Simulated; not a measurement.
Input file:

```
crystal:
  lattice:
    - [1.7585247991, -6.674123944, 0.0]
    - [1.7585247991, 6.674123944, 0.0]
    - [0.0, 0.0, 3.5556151821]
  atoms:
    - { symbol: Ti, position: [0.9090175571, 0.1139830411, 0.7613092137] }
    - { symbol: Ti, position: [0.1139830411, 0.9090175571, 0.2613092137] }
    - { symbol: Si, position: [0.5805958743, 0.4606232361, 0.7704990981] }
    - { symbol: Si, position: [0.4606232361, 0.5805958743, 0.2704990981] }
    - { symbol: Si, position: [0.2095095777, 0.7100699719, 0.7102259106] }
    - { symbol: Si, position: [0.7100699719, 0.2095095777, 0.2102259106] }
basis:
  ecutwfc: 420
kpoints:
  mp_grid: { grid: [14, 14, 14] }
hamiltonian:
  xc: pbesol
scf:
  occupations: { method: gaussian, width: 0.15 }
output:
  forces: true
  stress: true
  eigenvalues: true
  write_density: true
  write_potential: true
  elf: true
  volumetric_format: npy
```

Launched as:

```sh
dft run input.yaml --threads 2 --pin off --max-ram 5120MiB --backend cpu --events-out ev --progress --plain --runs-dir out
```

Below, planes, directions and counts refer to the conventional cell (a = 3.52 Å, b = 13.35 Å, c = 3.56 Å, α = 90.00°, β = 90.00°, γ = 90.00°).

Space group Cc; a cell that goes back to a database of computed crystals (as listed there, or changed since), not necessarily the ambient phase; not relaxed (largest force 0.8 eV/Å); computed without spin polarisation.

The calculation used DFT PBEsol, scalar-relativistic, plane waves, PAW.

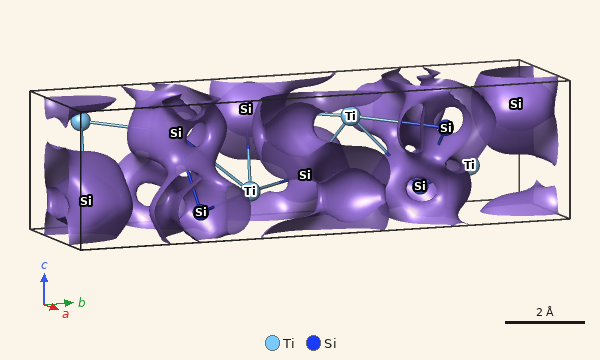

TiSi₂. Isosurface of the ELF at 0.6 (purple), seen slightly off an axis. Only the valence region is drawn (cores and ρ < 0.01 e/Å³ removed). Sticks mark near contacts.

Core electrons are frozen (PAW), and the valence fields are smoothed inside the atomic spheres.

Q: What do the ELF domains correspond to?

A: The surface consists of channels that run through the cell in one direction and sheets that run through the cell in two directions, counted in one cell of 12 atoms. Any copies at cell faces, edges or corners count once. Profiles from the grid: Si–Si (2.39 Å): the ELF peaks at about 0.70 between the atoms. Ti–Si (2.52 Å): the ELF peaks at about 0.75 in the valence shell of Si, 0.9 Å from its nucleus, and is about 0.40 at the midpoint.

Q: Does the calculation make it a metal, or give it a gap?

A: It is metallic or semimetallic at this level of theory: no gap opens.

Run time: the PBEsol single point behind this (6 atoms in its input) took 46 s of wall time on 2 threads of Intel Xeon 6975P-C (Granite Rapids), with a peak memory of 1.5 GiB. The host was shared, so the time is rough. The program was a development build.
